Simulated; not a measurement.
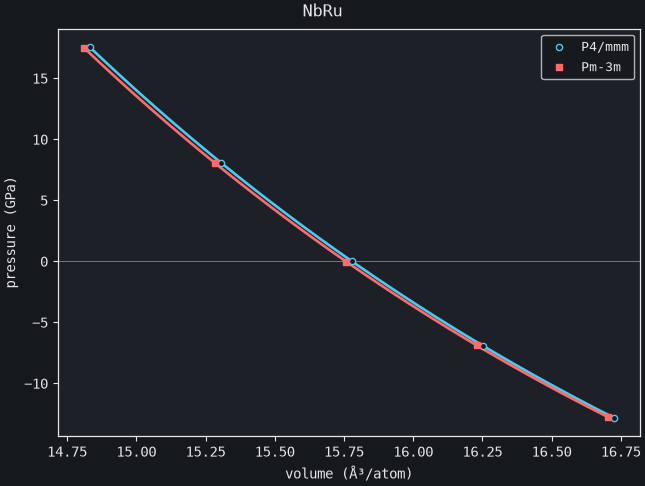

Figure. Pressure against volume, with one curve for each structure, for NbRu.

Settings that differ: P4/mmm: k mesh 14×14×12; Pm-3m: k mesh 14×14×14.

The fitted equilibrium volumes, smallest first, are Pm-3m 15.75, P4/mmm 15.78 Å³/atom. The fitted bulk moduli, smallest first, are Pm-3m 248, P4/mmm 249 GPa. For P4/mmm, the pressure falls from 17.55 GPa at volume 14.832 Å³/atom to −12.82 GPa at 16.725 Å³/atom, and changes sign near 15.78 Å³/atom. For Pm-3m, the pressure falls from 17.48 GPa at volume 14.812 Å³/atom to −12.75 GPa at 16.703 Å³/atom, and changes sign near 15.76 Å³/atom.

Computed with an electronic-structure code: third-order Birch-Murnaghan fit to density functional energies at scaled volumes of the given relaxed cell, shape and atoms relaxed at each volume (as far as symmetry leaves them free); energies count from the fitted minimum; plane waves with PAW datasets, Γ-centred k mesh. Level: r2SCAN, no spin polarisation.

| setting | value |
| --- | --- |
| wave cutoff | 500 eV |
| occupations | Gaussian |
| smearing width | 0.1 eV |

Timing: 10 of the runs behind this (inputs of 2 atoms) took 8.5 s to 1.7 min of wall time each (median 33 s), on one thread of Arm Neoverse V1 or Arm Neoverse V2. The hosts were shared, so the times are rough. The program was a development build.
